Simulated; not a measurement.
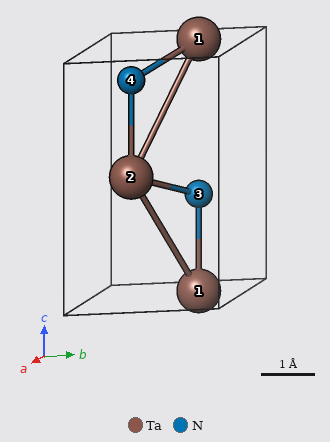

*The structure (ball-and-stick view of the cell of the calculation, seen slightly off an axis; atoms are numbered from 1 in the order of the input). An atom can appear more than once, as a periodic image.*

# Single-point calculation, with input and output: TaN

The run: single-point calculation of TaN (P6₃mc, 4 atoms in the cell). Method and program: DFT PBEsol, scalar-relativistic, plane waves, PAW, spin-polarised.

The structure derives from an entry of the Crystallography Open Database. Figures and captions count atoms from 1; the log counts them from 0 in places.

Log
```
Engine: dft, x86_64-unknown-linux-gnu
Pseudopotentials: kind: paw
Pseudopotential: Ta, paw, valence charge 13, recommended cutoff 420 eV (normal), Ta.paw
Pseudopotential: N, paw, valence charge 5, recommended cutoff 420 eV (normal), N.paw
Functional definition: PBEsol
  exchange = pbesol_x
  correlation = pbesol_c
Crystal: 4 atoms, lattice volume = 39.798 Å³
Basis set: ecut = 420 eV, 785 PW (Γ), exchange–correlation on 48×48×72 points (8 copies of the dense FFT grid, shifted against one another)
Bands: 23, of which v1, the nominal top of the filled ones, is band 18 counted from 1 (17 counted from 0)
Symmetry: 12 space group operations
Space group: P63mc (ITA 186), of the structure as read, at distance tolerance 3.4e-5 Å
Magnetic group: BNS 186.203 (UNI 1433), of the structure as read, at distance tolerance 3.4e-5 Å
k-points: 21 of 144 (time reversal used)
Non-local potential: Ta, projectors of the file, l = 0: 3, l = 1: 2, l = 2: 2, l = 3: 1
Non-local potential: N, projectors of the file, l = 0: 2, l = 1: 2, l = 2: 1
PAW form: soft (Blöchl's): semilocal exchange-correlation on the pseudo side does not see the compensation charge
PAW frozen core: Ta, regenerated for the run's functional, and the local potential with it (the file was generated under x = pbe(κ = 0.804, μ = 0.2195149727645171), c = pbe(β = 0.06672455060314922))
PAW frozen core: N, regenerated for the run's functional, and the local potential with it (the file was generated under x = pbe(κ = 0.804, μ = 0.2195149727645171), c = pbe(β = 0.06672455060314922))
PAW one-centre angular grid: Ta, 590 points (default); XC on 64 Gauss nodes
PAW one-centre angular grid: N, 110 points (default); XC on 64 Gauss nodes
Initial density: superposition of atomic densities (chi_scale 0.1, normalization cell, long waves kept (reshape's long-wave potential 0.00 eV rms))
Starting moments: Σ|m| = 2 μB on 2 of 4 sites
Initial wavefunctions: pseudopotential atomic-orbital guess
Functional: x = pbesol(κ = 0.804, μ = 0.12345679012345678), c = pbesol(β = 0.046)
SCF iter   1: F=—  HF=-20369.569736 eV  |F-HF|=—  |Δ(HF+E_count)|=         —  Δρ=7.08e-2 (↑6.57e-2 ↓7.08e-2)  dr2=4.73e0  dr2_m=6.30e-1  M=0.218 μB ∫|m|=0.292 μB  β_m=0.30  ethr=3.10e-3  ⟨swp⟩=5.4  Hψ=4424  notcnv=0
preconditioner: auto → Kerker (q_TF=auto, 2.683 Å⁻¹)  [metal: Δε(μ)=0.061 eV  Ē_g=11.627 eV  σ=0.100 eV  W_gap=0.34  n_scr=10 (ndim 8)  ℏωp=26.3 eV  f_vac=0.000  D(μ)=2.12/eV (n_scr^D=22)]
spin=Collinear: Kerker preconditioning applied to the charge; magnetization (m = ρ↑ − ρ↓) channel mixes plain (no charge-response kernel on spin).
SCF iter   2: F=—  HF=-20368.856229 eV  |F-HF|=—  |Δ(HF+E_count)|=   7.14e-1  Δρ=4.66e-2 (↑3.96e-2 ↓4.66e-2)  dr2=1.53e0  dr2_m=3.39e-1  M=0.118 μB ∫|m|=0.196 μB  β_m=0.30  ethr=3.10e-3  ⟨swp⟩=2.1  Hψ=1763  notcnv=0  defer=21
SCF iter   3: F=—  HF=-20368.594042 eV  |F-HF|=—  |Δ(HF+E_count)|=   2.62e-1  Δρ=2.95e-2 (↑2.06e-2 ↓2.95e-2)  dr2=1.87e-1  dr2_m=1.71e-1  M=0.113 μB ∫|m|=0.164 μB  β_m=0.30  ethr=3.10e-3  ⟨swp⟩=2.1  Hψ=1547  notcnv=0  defer=21
SCF iter   4: F=—  HF=-20368.571920 eV  |F-HF|=—  |Δ(HF+E_count)|=   2.21e-2  Δρ=1.61e-2 (↑1.57e-2 ↓1.61e-2)  dr2=4.87e-3  dr2_m=9.07e-2  M=0.074 μB ∫|m|=0.117 μB  β_m=0.30  ethr=5.20e-4  ⟨swp⟩=3.0  Hψ=2071  notcnv=0  defer=25
SCF iter   5: F=—  HF=-20368.588560 eV  |F-HF|=—  |Δ(HF+E_count)|=   1.66e-2  Δρ=1.17e-2 (↑1.17e-2 ↓1.12e-2)  dr2=2.05e-3  dr2_m=4.66e-2  M=0.064 μB ∫|m|=0.095 μB  β_m=0.30  ethr=1.35e-5  ⟨swp⟩=1.6  Hψ=1141  notcnv=0  defer=25
SCF iter   6: F=—  HF=-20368.599544 eV  |F-HF|=—  |Δ(HF+E_count)|=   1.10e-2  Δρ=8.13e-3 (↑8.10e-3 ↓8.13e-3)  dr2=3.41e-5  dr2_m=2.40e-2  M=0.055 μB ∫|m|=0.078 μB  β_m=0.30  ethr=5.71e-6  ⟨swp⟩=2.1  Hψ=1300  notcnv=0  defer=25
SCF iter   7: F=—  HF=-20368.604337 eV  |F-HF|=—  |Δ(HF+E_count)|=   4.79e-3  Δρ=5.89e-3 (↑5.85e-3 ↓5.89e-3)  dr2=2.26e-5  dr2_m=1.26e-2  M=0.045 μB ∫|m|=0.063 μB  β_m=0.30  ethr=9.46e-8  ⟨swp⟩=2.5  Hψ=1887  notcnv=0  defer=25
Mixer restart at iter 7: flushing history
spin-set hold released at iteration 7 (site moments contracting): the magnetisation degrees of freedom join the quasi-Newton model from the next iteration; the mixer history was flushed
SCF iter   8: F=—  HF=-20368.606929 eV  |F-HF|=—  |Δ(HF+E_count)|=   2.59e-3  Δρ=4.29e-3 (↑4.25e-3 ↓4.29e-3)  dr2=1.53e-5  dr2_m=6.65e-3  M=0.036 μB ∫|m|=0.050 μB  β_m=0.65  ethr=6.29e-8  ⟨swp⟩=3.0  Hψ=2077  notcnv=0  defer=25
SCF iter   9: F=—  HF=-20368.610164 eV  |F-HF|=—  |Δ(HF+E_count)|=   3.23e-3  Δρ=2.69e-4 (↑2.69e-4 ↓2.58e-4)  dr2=9.87e-7  dr2_m=2.51e-5  M=0.005 μB ∫|m|=0.008 μB  β_m=0.82  ethr=4.24e-8  ⟨swp⟩=3.0  Hψ=2102  notcnv=0  defer=25
SCF iter  10: F=—  HF=-20368.610174 eV  |F-HF|=—  |Δ(HF+E_count)|=   1.02e-5  Δρ=9.82e-5 (↑8.64e-5 ↓9.82e-5)  dr2=2.52e-7  dr2_m=3.07e-6  M=0.002 μB ∫|m|=0.003 μB  β_m=0.91  ethr=2.74e-9  ⟨swp⟩=3.0  Hψ=1924  notcnv=0  defer=25
SCF iter  11: F=—  HF=-20368.610179 eV  |F-HF|=—  |Δ(HF+E_count)|=   5.20e-6  Δρ=1.39e-5 (↑1.39e-5 ↓7.23e-6)  dr2=1.28e-7  dr2_m=1.10e-8  M=0.000 μB ∫|m|=0.000 μB  β_m=0.84  ethr=2.78e-10  ⟨swp⟩=9.4  Hψ=4945  notcnv=0
iter 12 did not close the SCF: its close was put off for a magnetic moment that had not settled (scf_convergence_deferred on its scf_iter line)
SCF iter  12: F=-20368.610179 eV  HF=-20368.610179 eV  |F-HF|=5.20e-10  |Δ(HF+E_count)|=   2.22e-8  Δρ=3.41e-6 (↑2.89e-6 ↓3.41e-6)  dr2=4.46e-9  dr2_m=2.47e-9  M=-0.000 μB ∫|m|=0.000 μB  β_m=0.92  ethr=2.78e-10  ⟨swp⟩=4.0  Hψ=2938  notcnv=0
SCF iter  13: F=-20368.610179 eV  HF=-20368.610179 eV  |F-HF|=5.46e-11  |Δ(HF+E_count)|=   2.56e-9  Δρ=5.64e-7 (↑5.64e-7 ↓4.72e-7)  dr2=3.14e-10  dr2_m=3.42e-11  M=0.000 μB ∫|m|=0.000 μB  ethr=1.24e-11  ⟨swp⟩=1.2  Hψ=2499  notcnv=0
WARN: the starting moments were not kept: the SCF closed with an absolute magnetisation of 6.4e-6 μB, where they sum to 2 μB in size (2 sites). That is at most 0.1 of that sum. Measured as dr2_m measures the in/out step, that magnetisation stands 3.8e-12 eV from none, at or under the dr2_threshold of 1.0e-7 eV: it is no larger than a step whose dr2_m would equal this threshold. The system may hold no moment; this SCF shows only that its start led to no more than that. To try another start: raise the starting moments (crystal.atoms[].spin, magnetization.per_species, magnetization.initial_magnetization, or on a non-collinear deck that types none of these the spinor_matrix: blocks that start its atoms; where the total moment is fixed, keep their sum and leave initial_magnetization as it is; typed ones take the place of any that the run laid by itself, positive ones on a crystal's lanthanoids without a Hubbard term where scf.initial_density.shell_occupations: [] is typed) or, if the notice of its spin-set hold's release reads "site moments contracting" or "site moments show no strong build", lengthen the hold (scf.mixing.spin_hold: { on: { confirm: 4 } }). Each may lead to a state that holds a moment. A second SCF, from the converged charge density, with the starting moments and any scf.initial_density.shell_occupations laid on it anew, would have followed, and was not run: the deck does not ask for one (magnetization.retry_lost_moments is false, the default). To let it run, set magnetization.retry_lost_moments: true and run the deck again, where that key's refused combinations let it; where memory then withholds it, that run's warning says so.
SCF 1 converged in 13 iterations: F = -20368.610179 eV  dr2 = 3.14e-10
  greatest PAW one-centre occupation: 1.000 electrons in one spin orbital (limit 2), on the Ta atom at site 1 (counted from 0), in its partial waves of l = 0
```

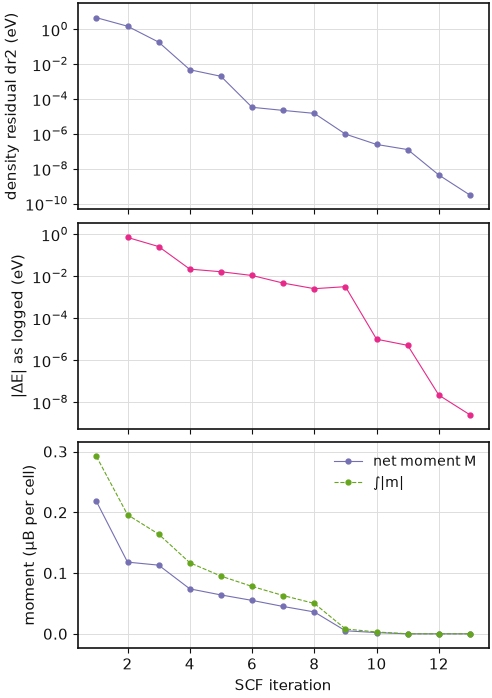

*Convergence of the self-consistent field: density residual dr2, size of the energy change and magnetic moment against the SCF iteration.*

The residual falls at every step. The net moment goes from 0.2 to 0.0 μB per cell, and ∫|m| falls to zero.

```
SCF converged after 13 iterations
Magnetization: 0.0000 μB (18.0000 up, 18.0000 down)
Absolute magnetization: 0.0000 μB (∫|ρ↑−ρ↓|, with the PAW one-centre terms)
Spin contamination: 0.0000 ħ² per cell (⟨S²⟩ above its minimum at these occupations)
Per-site moments (μB) at R_I (Å): [(-2.2155679043471826e-7, 0.7632446335441402), (-2.2155679040931288e-7, 0.7632446335441402), (1.8590697298215564e-7, 0.7632446335441402), (1.8590697307509813e-7, 0.7632446335441402)]
Free energy (F): -20368.610179 eV
Harris-Foulkes:  -20368.610179 eV  (|F-HF|=5.46e-11)
Internal energy: -20368.602657 eV  (E = F + TS)
E sigma→0 (E₀):  -20368.606418 eV
Entropy (-TS):   -0.007523 eV (-1.881 meV/atom)
Fermi energy:    22.436009 eV
--- Per-component energies (eV) ---
  E_band       = -52.217914
  E_kinetic    = 1042.308398
  E_local      = -1349.363919  (includes V_loc(G=0)·N_el)
  E_nonlocal   = 139.824098
  E_hartree    = 485.568197
  E_xc         = -565.279453
  E_vxc        = -575.448619  (∫ρ·V_xc dr)
  E_paw        = -16799.830110  (= ΣΔE_a)
  E_vpaw       = -280.674628  (= ΣTr[D̂ρ^β])
  E_aug_tail   = 0.000585  (compensation charges beyond the density's cutoff)
  E_ewald      = -3322.313943
  E_core_change = 0.483491  (= ΣΔE_core)
  E_smearing   = -0.007523  (= −TS)
  E_closure    = 0.000000  (closes the sum)
  Σ components = -20368.610179   (vs F -20368.610179, Δ=0.00e0)
--- Forces (eV/Å), atoms counted from 1 ---
  atom   1  Ta    -0.00000000    -0.00000000     2.22875457
  atom   2  Ta     0.00000000     0.00000000     2.22875457
  atom   3  N     -0.00000000    -0.00000000    -2.22874694
  atom   4  N      0.00000000     0.00000000    -2.22874694
  max |Σ_I F_I| component: 1.53e-5 eV/Å
--- Stress (GPa, compression-positive) ---
      135.204789      -0.000000      -0.000000
       -0.000000     135.204789       0.000000
        0.000000       0.000000     109.520612
  P = ⅓ Tr σ = 126.6434 GPa (1266.434 kbar)
--- Band table (eV; the first three rows and the last of 42) ---
  k-point 0 ↑: bands = ["-45.7188", "-45.6219", "-13.5231", "-12.4066", "-12.4066", "-12.2136", "-12.2136", "-12.1550", "3.3406", "4.9525", "13.7164", "13.7164", "14.0487", "14.6804", "14.6804", "14.9908", "21.6839", "21.6839", "22.1882", "24.6682", "25.1905", "25.1905", "27.0409"]
  k-point 1 ↑: bands = ["-45.7047", "-45.6362", "-13.3418", "-12.3787", "-12.3787", "-12.3777", "-12.2422", "-12.2422", "3.7070", "4.8612", "13.6736", "13.8095", "13.8095", "14.2627", "14.4847", "14.4847", "22.2642", "22.2642", "22.9817", "25.0110", "25.0110", "25.1389", "27.7786"]
  k-point 2 ↑: bands = ["-45.6705", "-45.6705", "-12.8802", "-12.8802", "-12.3108", "-12.3108", "-12.3108", "-12.3108", "4.4274", "4.4274", "13.4706", "13.4706", "14.0975", "14.0975", "14.0975", "14.0975", "23.7229", "23.7229", "23.7229", "23.7229", "24.3855", "24.3855", "29.2055"]
  k-point 20 ↓: bands = ["-45.6008", "-45.6008", "-13.4468", "-13.4468", "-12.9192", "-12.9192", "-12.4366", "-12.4366", "6.0110", "6.0110", "13.7434", "13.7434", "14.8807", "14.8807", "16.4066", "16.4066", "20.5242", "20.5242", "24.5019", "24.5019", "25.5260", "25.5260", "26.9719"]
--- Löwdin populations: 4 sites ---
  site symbol       q [e]    m [muB]
     0     Ta     12.4037    -0.0000
     1     Ta     12.4037    -0.0000
     2      N      5.4905     0.0000
     3      N      5.4905     0.0000
  spilling = 0.005880 (of n_electrons = 36.000000)
```

File populations.tsv
```
# site	symbol	l	j	q_up	q_dn
# orbitals = lowdin
# n_electrons = 36.000000
# spilling = 0.005880
0	Ta	0_5S	-	0.965579	0.965579
0	Ta	0_6S	-	0.239985	0.239985
0	Ta	1_5P	-	2.973952	2.973952
0	Ta	2_5D	-	2.022328	2.022328
1	Ta	0_5S	-	0.965579	0.965579
1	Ta	0_6S	-	0.239985	0.239985
1	Ta	1_5P	-	2.973952	2.973952
1	Ta	2_5D	-	2.022328	2.022328
2	N	0_2S	-	0.683080	0.683079
2	N	1_2P	-	2.062161	2.062161
3	N	0_2S	-	0.683080	0.683079
3	N	1_2P	-	2.062161	2.062161
```

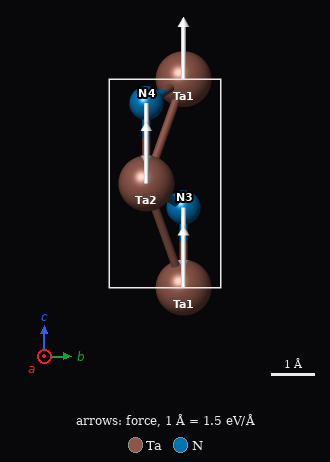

*Forces on the atoms as white arrows (ball-and-stick view of the cell of the calculation, along the a axis; atoms are numbered from 1 in the order of the input).*

The largest act on Ta1, Ta2 (2.23 eV/Å); N3, N4 (2.23 eV/Å). The geometry is not a stationary point of this energy.

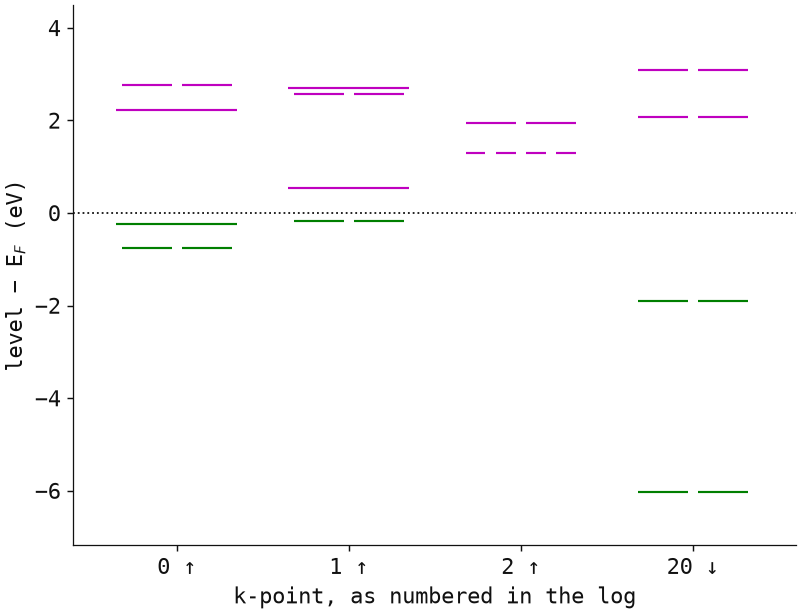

*Kohn–Sham levels near the Fermi level (dotted) at the few k-points that the log prints; levels within 0.02 eV of each other stand side by side.*

The system is metallic on the full mesh.

This output came from the following input.

The input
```yaml
crystal:
  lattice:
    - [3.0500010905, 0.0, 0.0]
    - [-1.5250005453, 2.641378426, 0.0]
    - [0.0, 0.0, 4.94]
  atoms:
    - { symbol: Ta, position: [0.3333333333, 0.6666666667, 0.0], spin: 1.0 }
    - { symbol: Ta, position: [0.6666666667, 0.3333333333, 0.5], spin: 1.0 }
    - { symbol: "N", position: [0.3333333333, 0.6666666667, 0.385] }
    - { symbol: "N", position: [0.6666666667, 0.3333333333, 0.885] }
basis:
  ecutwfc: 420
kpoints:
  mp_grid: { grid: [6, 6, 4] }
hamiltonian:
  xc: pbesol
scf:
  occupations: { method: gaussian, width: 0.1 }
  lower_state_search: "off"
output:
  forces: true
  stress: true
  eigenvalues: true
  populations: true
magnetization:
  spin_polarized: true
```

Run as:
```bash
dft run input.yaml --threads 4 --pin off --max-ram 10240MiB --backend cpu --events-out ev --progress --plain --runs-dir out
```

Results in brief

```csv
quantity,value
outcome,converged
space group (tolerance 0.01 Å),P6₃mc (186)
electrons treated,36
free energy,−20368.6102 eV
Fermi energy,22.436 eV
gap on the k-point mesh,none (metallic)
net moment of the cell,0.00 μB
integrated absolute moment,0.00 μB
pressure,126.64 GPa
largest force (length of the vector),2.229 eV/Å
hardware,"4 threads of AMD EPYC (Zen 3), 32 GiB of memory available, shared host"
wall time,1.6 s (CPU time 5.4 s)
peak memory,0.41 GiB
```

Notes

Warnings of the run: starting moments were lost or changed. Spin–orbit coupling is left out, which matters for Ta. The cell is under a pressure of 127 GPa at this level, so it is not at its volume of zero pressure.
